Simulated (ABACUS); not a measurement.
**Band-structure run, with input and output: InP**

InP (F-43m, 2 atoms in the cell), computed with Kohn-Sham DFT of a periodic cell, AM05, SSSP 1.3 efficiency PBE, no spin polarisation (ABACUS 3.10.1).

The structure derives from an entry of the Crystallography Open Database. It belongs to a series of runs on one base structure; here: bands on the converged density.

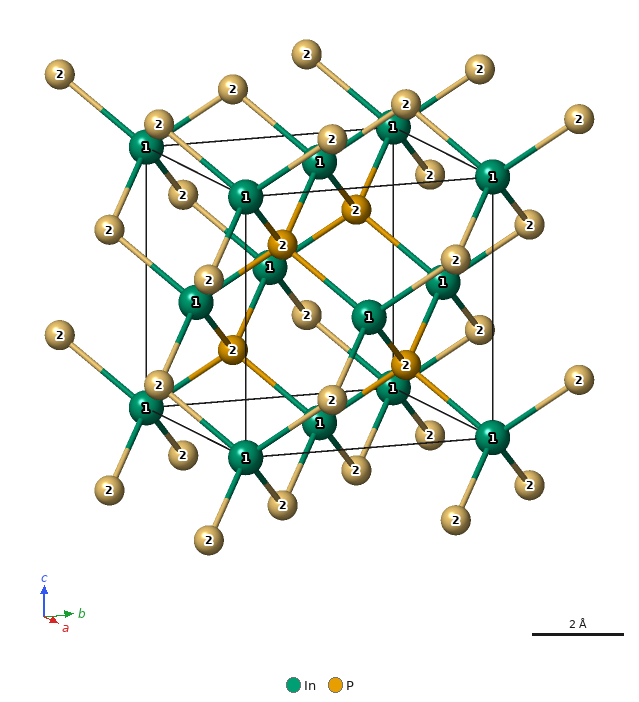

Figure 1. The input geometry (ball-and-stick view of the cell 4 times as large as that of the calculation, set on its symmetry axes, seen slightly off an axis; neighbours outside the cell are drawn fainter; atoms are numbered from 1 in the order of the input). Near neighbours in the crystal (not all of them lie inside the picture): In has 4 P at 2.54 Å; P has 4 In at 2.54 Å.

**Input**
```
INPUT_PARAMETERS
suffix              InP
calculation         nscf
basis_type          pw
pseudo_dir          ./
symmetry            -1
dft_functional      GGA_X_AM05+GGA_C_AM05
ecutwfc             55.0
pseudo_rcut         10
nspin               1
nbands              19
ks_solver           dav
smearing_method     fd
smearing_sigma      0.00367493
scf_thr             1e-08
scf_nmax            100
mixing_type         broyden
mixing_beta         0.7
ecutrho             440.0
init_chg            file
pw_diag_thr         1e-07
out_band            1
kpar                4
```

**File STRU**
```
ATOMIC_SPECIES
In 114.8180 In.pbe-dn-rrkjus_psl.0.2.2.UPF
P 30.9738 P.pbe-n-rrkjus_psl.1.0.0.UPF

LATTICE_CONSTANT
1.8897261246

LATTICE_VECTORS
0.0000000000 2.9305000000 2.9305000000
2.9305000000 0.0000000000 2.9305000000
2.9305000000 2.9305000000 0.0000000000

ATOMIC_POSITIONS
Direct

In
0.0
1
0.0000000000 0.0000000000 0.0000000000 1 1 1

P
0.0
1
0.7500000000 0.7500000000 0.7500000000 1 1 1
```

**File KPT**
```
K_POINTS
12
Line
0.00000000 0.00000000 0.00000000 10 // G
0.50000000 0.00000000 0.50000000 10 // X
0.50000000 0.25000000 0.75000000 10 // W
0.37500000 0.37500000 0.75000000 10 // K
0.00000000 0.00000000 0.00000000 10 // G
0.50000000 0.50000000 0.50000000 10 // L
0.62500000 0.25000000 0.62500000 10 // U
0.50000000 0.25000000 0.75000000 10 // W
0.50000000 0.50000000 0.50000000 10 // L
0.37500000 0.37500000 0.75000000 1 // K
0.62500000 0.25000000 0.62500000 10 // U
0.50000000 0.00000000 0.50000000 1 // X
```

Machine: 4 threads of AMD EPYC (Zen 5), 16 GiB of memory available, shared host.

Launched with:
```bash
OMP_NUM_THREADS=1 mpirun -np 4 abacus > log
```

**Log**
```
ABACUS v3.10.1

               Atomic-orbital Based Ab-initio Computation at UStc

 ------------------------------------------------------------------------------------

 READING GENERAL INFORMATION
                           global_out_dir = OUT.InP/
                           global_in_card = INPUT
                               pseudo_dir = ./
                              orbital_dir =
                                    DSIZE = 4
                                    GSIZE = 1

 READING UNITCELL INFORMATION
                                    ntype = 2
                  lattice constant (Bohr) = 1.88973
              lattice constant (Angstrom) = 1

 READING ATOM TYPE 1
                               atom label = In
                      L=0, number of zeta = 1
                      L=1, number of zeta = 1
                      L=2, number of zeta = 1
             number of atom for this type = 1

 READING ATOM TYPE 2
                               atom label = P
                      L=0, number of zeta = 1
                      L=1, number of zeta = 1
                      L=2, number of zeta = 1
             number of atom for this type = 1

                        TOTAL ATOM NUMBER = 2
DIRECT COORDINATES
    atom                   x                   y                   z     mag                  vx                  vy                  vz
taud_In1            0.0000000000        0.0000000000        0.0000000000  0.0000        0.0000000000        0.0000000000        0.0000000000
taud_P1            0.7500000000        0.7500000000        0.7500000000  0.0000        0.0000000000        0.0000000000        0.0000000000

                          Volume (Bohr^3) = 339.666
                             Volume (A^3) = 50.3332

 Lattice vectors: (Cartesian coordinate: in unit of a_0)
                   +0             +2.9305             +2.9305
              +2.9305                  +0             +2.9305
              +2.9305             +2.9305                  +0
 Reciprocal vectors: (Cartesian coordinate: in unit of 2 pi/a_0)
            -0.170619           +0.170619           +0.170619
            +0.170619           -0.170619           +0.170619
            +0.170619           +0.170619           -0.170619
 The esolver type has been set to : ksdft_pw

                PAO radial cut off (Bohr) = 10

 Read in pseudopotential file is In.pbe-dn-rrkjus_psl.0.2.2.UPF
                     pseudopotential type = USPP
          exchange-correlation functional = PBE
                 nonlocal core correction = 1
                        valence electrons = 13
                                     lmax = 2
                           number of zeta = 3
                     number of projectors = 6
                           L of projector = 0
                           L of projector = 0
                           L of projector = 1
                           L of projector = 1
                           L of projector = 2
                           L of projector = 2
 XC functional updated to : GGA_X_AM05+GGA_C_AM05
          exchange-correlation functional = GGA_X_AM05+GGA_C_AM05
                PAO radial cut off (Bohr) = 10

 Read in pseudopotential file is P.pbe-n-rrkjus_psl.1.0.0.UPF
                     pseudopotential type = USPP
          exchange-correlation functional = PBE
                 nonlocal core correction = 1
                        valence electrons = 5
                                     lmax = 2
                           number of zeta = 2
                     number of projectors = 6
                           L of projector = 0
                           L of projector = 0
                           L of projector = 1
                           L of projector = 1
                           L of projector = 2
                           L of projector = 2
 XC functional updated to : GGA_X_AM05+GGA_C_AM05
          exchange-correlation functional = GGA_X_AM05+GGA_C_AM05
     initial pseudo atomic orbital number = 13

 SETUP THE ELECTRONS NUMBER
            electron number of element In = 13
      total electron number of element In = 13
             electron number of element P = 5
       total electron number of element P = 5
            AUTOSET number of electrons:  = 18
                           occupied bands = 9
                                   NBANDS = 19
                                   NLOCAL = 18

%%%%%%%%%%%%%%%%%%%%%%%%%%%%%%%%%%%%%%%%%%%%%%%%%%%%%%%%%%%%%%%%%%%%%%%%%%%%%%%%%%%%%%%%%%%%%%%%%%%%%%%%%%
 Warning: the number of valence electrons in pseudopotential > 3 for In: [Kr] 4d10 5s2 5p1
 Pseudopotentials with additional electrons can yield (more) accurate outcomes, but may be less efficient.
 If you're confident that your chosen pseudopotential is appropriate, you can safely ignore this warning.
%%%%%%%%%%%%%%%%%%%%%%%%%%%%%%%%%%%%%%%%%%%%%%%%%%%%%%%%%%%%%%%%%%%%%%%%%%%%%%%%%%%%%%%%%%%%%%%%%%%%%%%%%%

 SETUP THE PLANE WAVE BASIS
 energy cutoff for charge/potential (unit:Ry) = 220
            fft grid for charge/potential = [ 40, 40, 40 ]
                        fft grid division = [ 1, 1, 1 ]
        big fft grid for charge/potential = [ 54, 54, 54 ]
                                     nbxx = 157464
                                     nrxx = 64000

 SETUP PLANE WAVES FOR CHARGE/POTENTIAL
                    number of plane waves = 18763
                         number of sticks = 931

 PARALLEL PW FOR CHARGE/POTENTIAL
     PROC   COLUMNS(POT)             PW
        1            931          18763
 --------------- sum -------------------
        1            931          18763
                            number of |g| = 230
                                  max |g| = 19.8828
                                  min |g| = 0

 energy cutoff for dense charge/potential (unit:Ry) = 440
      fft grid for dense charge/potential = [ 54, 54, 54 ]
                                     nrxx = 157464

 SETUP PLANE WAVES FOR dense CHARGE/POTENTIAL
                    number of plane waves = 52873
                         number of sticks = 1867

 PARALLEL PW FOR dense CHARGE/POTENTIAL
     PROC   COLUMNS(POT)             PW
        1           1867          52873
 --------------- sum -------------------
        1           1867          52873
                            number of |g| = 459
                                  max |g| = 39.7074
                                  min |g| = 0

----------- Double Check Mixing Parameters Begin ------------
mixing_type: broyden
mixing_beta: 0.7
mixing_gg0: 1
mixing_gg0_min: 0.1
mixing_ndim: 8
----------- Double Check Mixing Parameters End ------------

 SETUP K-POINTS
                                    nspin = 1
                                   nkstot = 102
K-POINTS DIRECT COORDINATES
 KPOINTS    DIRECT_X    DIRECT_Y    DIRECT_Z  WEIGHT
       1  0.00000000  0.00000000  0.00000000  1.0000
       2  0.05000000  0.00000000  0.05000000  1.0000
       3  0.10000000  0.00000000  0.10000000  1.0000
       4  0.15000000  0.00000000  0.15000000  1.0000
       5  0.20000000  0.00000000  0.20000000  1.0000
       6  0.25000000  0.00000000  0.25000000  1.0000
       7  0.30000000  0.00000000  0.30000000  1.0000
       8  0.35000000  0.00000000  0.35000000  1.0000
       9  0.40000000  0.00000000  0.40000000  1.0000
      10  0.45000000  0.00000000  0.45000000  1.0000
      11  0.50000000  0.00000000  0.50000000  1.0000
      12  0.50000000  0.02500000  0.52500000  1.0000
      13  0.50000000  0.05000000  0.55000000  1.0000
      14  0.50000000  0.07500000  0.57500000  1.0000
      15  0.50000000  0.10000000  0.60000000  1.0000
      16  0.50000000  0.12500000  0.62500000  1.0000
      17  0.50000000  0.15000000  0.65000000  1.0000
      18  0.50000000  0.17500000  0.67500000  1.0000
      19  0.50000000  0.20000000  0.70000000  1.0000
      20  0.50000000  0.22500000  0.72500000  1.0000
      21  0.50000000  0.25000000  0.75000000  1.0000
      22  0.48750000  0.26250000  0.75000000  1.0000
      23  0.47500000  0.27500000  0.75000000  1.0000
      24  0.46250000  0.28750000  0.75000000  1.0000
      25  0.45000000  0.30000000  0.75000000  1.0000
      26  0.43750000  0.31250000  0.75000000  1.0000
      27  0.42500000  0.32500000  0.75000000  1.0000
      28  0.41250000  0.33750000  0.75000000  1.0000
      29  0.40000000  0.35000000  0.75000000  1.0000
      30  0.38750000  0.36250000  0.75000000  1.0000
[... 72 further k points ...]

           k-point number in this process = 26
       minimum distributed K point number = 25

[... K-POINTS CARTESIAN COORDINATES: 26 rows ...]

[... K-POINTS DIRECT COORDINATES: 26 rows ...]

 SETUP PLANE WAVES FOR WAVE FUNCTIONS
     energy cutoff for wavefunc (unit:Ry) = 55
              fft grid for wave functions = [ 40, 40, 40 ]
                    number of plane waves = 2975
                         number of sticks = 271

 PARALLEL PW FOR WAVE FUNCTIONS
     PROC   COLUMNS(POT)             PW
        1            271           2975
 --------------- sum -------------------
        1            271           2975

 SETUP NONLOCAL PSEUDOPOTENTIALS IN PLANE WAVE BASIS
 In non-local projectors:
 projector 1 L=0
 projector 2 L=0
 projector 3 L=1
 projector 4 L=1
 projector 5 L=2
 projector 6 L=2
 P non-local projectors:
 projector 1 L=0
 projector 2 L=0
 projector 3 L=1
 projector 4 L=1
 projector 5 L=2
 projector 6 L=2
      TOTAL NUMBER OF NONLOCAL PROJECTORS = 36

 Init Non-Local PseudoPotential table :
 Init Non-Local-Pseudopotential done.

                                     npwx = 2365

 Make real space PAO into reciprocal space.
       max mesh points in Pseudopotential = 1057
     dq(describe PAO in reciprocal space) = 0.01
                                    max q = 894

 number of pseudo atomic orbitals for In is 3
WARNING: norm of atomic wavefunction # 1 of atomic type In is 0.999987, renormalized
WARNING: norm of atomic wavefunction # 2 of atomic type In is 0.998154, renormalized

 number of pseudo atomic orbitals for P is 2
WARNING: norm of atomic wavefunction # 2 of atomic type P is 0.999973, renormalized

 -------------------------------------------
 NONSELF-CONSISTENT
 -------------------------------------------
                                 init_chg = file
 try to read charge from file
 Read in the charge density: OUT.InP//InP-CHARGE-DENSITY.restart

 PW ALGORITHM --------------- ION=   1  ELEC=   1--------------------------------
 k(1/102) Iter steps (avg)=14 threshold=1e-07
 k(2/102) Iter steps (avg)=13 threshold=1e-07
 k(3/102) Iter steps (avg)=11 threshold=1e-07
 k(4/102) Iter steps (avg)=12 threshold=1e-07
 k(5/102) Iter steps (avg)=13 threshold=1e-07
 k(6/102) Iter steps (avg)=13 threshold=1e-07
 k(7/102) Iter steps (avg)=17 threshold=1e-07
 k(8/102) Iter steps (avg)=18 threshold=1e-07
 k(9/102) Iter steps (avg)=16 threshold=1e-07
 k(10/102) Iter steps (avg)=17 threshold=1e-07
 k(11/102) Iter steps (avg)=29 threshold=1e-07
 k(12/102) Iter steps (avg)=28 threshold=1e-07
 k(13/102) Iter steps (avg)=18 threshold=1e-07
 k(14/102) Iter steps (avg)=20 threshold=1e-07
 k(15/102) Iter steps (avg)=17 threshold=1e-07
 k(16/102) Iter steps (avg)=16 threshold=1e-07
 k(17/102) Iter steps (avg)=16 threshold=1e-07
 k(18/102) Iter steps (avg)=18 threshold=1e-07
 k(19/102) Iter steps (avg)=20 threshold=1e-07
 k(20/102) Iter steps (avg)=19 threshold=1e-07
 k(21/102) Iter steps (avg)=18 threshold=1e-07
 k(22/102) Iter steps (avg)=16 threshold=1e-07
 k(23/102) Iter steps (avg)=17 threshold=1e-07
 k(24/102) Iter steps (avg)=20 threshold=1e-07
 k(25/102) Iter steps (avg)=20 threshold=1e-07
 k(26/102) Iter steps (avg)=19 threshold=1e-07
[... levels at 26 k points of this process ...]

 Density error is 0.00000000000
                          Error Threshold = 1.00000000000e-07
----------------------------------------------------------
     Energy           Rydberg                 eV
----------------------------------------------------------
 E_KohnSham     -158.2880137265      -2153.6189117827
 E_KS(sigma->0) -158.2880110734      -2153.6188756859
 E_Harris       -158.2880137265      -2153.6189117827
 E_band         -4.0140125687        -54.6134427773
 E_one_elec     -60.3278902017       -820.8030550614
 E_Hartree      43.1254594179        586.7519769512
 E_xc           -51.3651734390       -698.8590375287
 E_Ewald        -89.7204041976       -1220.7087239501
 E_entropy(-TS) -0.0000053061        -0.0000721936
 E_descf        0.0000000000         0.0000000000
 E_exx          0.0000000000         0.0000000000
 E_Fermi        0.5329020114         7.2505038305
----------------------------------------------------------

 charge density convergence is achieved
 final etot is -2153.6189118 eV
 EFERMI = 7.2505038305 eV

 STATE ENERGY(eV) AND OCCUPATIONS    NSPIN == 1
 1/26 kpoint (Cartesian) = 0.0000 0.0000 0.0000 (2277 pws)
       1       -7.30136      0.0196078
       2       -7.30136      0.0196078
       3       -7.30136      0.0196078
       4       -7.14780      0.0196078
       5       -7.14780      0.0196078
       6       -4.66930      0.0196078
       7        6.87507      0.0195971
       8        6.87507      0.0195971
       9        6.87507      0.0195971
      10        7.55377    4.54219e-05
      11        10.8861    5.18084e-34
      12        10.8861    5.18084e-34
      13        10.8861    5.18084e-34
      14        15.4080    2.73591e-73
      15        16.2366    1.73753e-80
      16        16.2366    1.73752e-80
      17        18.0706        0.00000
      18        18.0706        0.00000
      19        18.0706        0.00000

 2/26 kpoint (Cartesian) = 0.0000 0.017062 0.0000 (2349 pws)
       1       -7.30719      0.0196078
       2       -7.29890      0.0196078
       3       -7.29890      0.0196078
       4       -7.14878      0.0196078
       5       -7.14695      0.0196078
       6       -4.63048      0.0196078
       7        6.38779      0.0196078
       8        6.77544      0.0196064
       9        6.77544      0.0196064
      10        8.03551    2.97821e-09
      11        10.7608    6.34900e-33
      12        11.0203    3.53747e-35
      13        11.0203    3.53747e-35
      14        15.6114    4.68826e-75
      15        15.8222    6.91737e-77
      16        16.2604    1.07907e-80
      17        18.1543        0.00000
      18        18.1543        0.00000
      19        18.3294        0.00000

 3/26 kpoint (Cartesian) = 0.0000 0.034124 0.0000 (2333 pws)
       1       -7.32349      0.0196078
       2       -7.29166      0.0196078
       3       -7.29166      0.0196078
       4       -7.15174      0.0196078
       5       -7.14441      0.0196078
       6       -4.51537      0.0196078
       7        5.67330      0.0196078
       8        6.51496      0.0196078
       9        6.51496      0.0196078
      10        8.71963    3.40219e-15
      11        10.4477    3.32352e-30
      12        11.3851    2.39594e-38
      13        11.3851    2.39594e-38
      14        15.0158    6.97862e-70
      15        16.2082    3.06885e-80
      16        16.3322    2.56983e-81
      17        18.4054        0.00000
      18        18.4054        0.00000
      19        18.7326        0.00000

 4/26 kpoint (Cartesian) = 0.0000 0.051186 0.0000 (2329 pws)
       1       -7.34750      0.0196078
       2       -7.28029      0.0196078
       3       -7.28029      0.0196078
       4       -7.15674      0.0196078
       5       -7.14046      0.0196078
       6       -4.32793      0.0196078
       7        4.94363      0.0196078
       8        6.16827      0.0196078
       9        6.16827      0.0196078
      10        9.34186    1.34017e-20
      11        10.0624    7.39584e-27
      12        11.9071    7.01707e-43
      13        11.9071    7.01707e-43
      14        14.2891    1.43187e-63
      15        16.4495    2.46146e-82
      16        17.0269    2.37409e-87
      17        18.8212        0.00000
      18        18.8212        0.00000
      19        19.1336        0.00000

 5/26 kpoint (Cartesian) = 0.0000 0.068248 0.0000 (2345 pws)
       1       -7.37576      0.0196078
       2       -7.26581      0.0196078
       3       -7.26581      0.0196078
       4       -7.16358      0.0196078
       5       -7.13548      0.0196078
       6       -4.07434      0.0196078
       7        4.21772      0.0196078
       8        5.79744      0.0196078
       9        5.79744      0.0196078
      10        9.61151    6.09554e-23
      11        9.85714    4.48194e-25
      12        12.5264    2.92826e-48
      13        12.5264    2.92826e-48
      14        13.8279    1.45063e-59
      15        16.6085    1.02243e-83
      16        17.9775        0.00000
      17        19.3958        0.00000
      18        19.3958        0.00000
      19        19.6045        0.00000

 6/26 kpoint (Cartesian) = 0.0000 0.085310 0.0000 (2333 pws)
       1       -7.40501      0.0196078
       2       -7.24951      0.0196078
       3       -7.24951      0.0196078
       4       -7.17163      0.0196078
       5       -7.12995      0.0196078
       6       -3.76332      0.0196078
       7        3.50397      0.0196078
       8        5.44257      0.0196078
       9        5.44257      0.0196078
      10        9.29613    3.34460e-20
      11        9.98380    3.55874e-26
      12        13.2068    3.60021e-54
      13        13.2068    3.60021e-54
      14        13.7840    3.48991e-59
      15        16.8027    2.10499e-85
      16        18.9406        0.00000
      17        20.1155        0.00000
      18        20.1155        0.00000
      19        20.2311        0.00000

[... levels at 20 further k points ...]

 --------------------------------------------
 !FINAL_ETOT_IS -2153.618911782720 eV
 --------------------------------------------

 Output bands in file: OUT.InP/BANDS_1.dat
```

**Results in brief**

```tsv
quantity	value
outcome	converged
space group (tolerance 0.01 Å)	F-43m (216)
electrons treated	18
Fermi energy of the self-consistent step	7.242 eV
gap on the band path	0.68 eV
wall time	7 s (CPU time 28 s)
peak memory	1 GiB
```
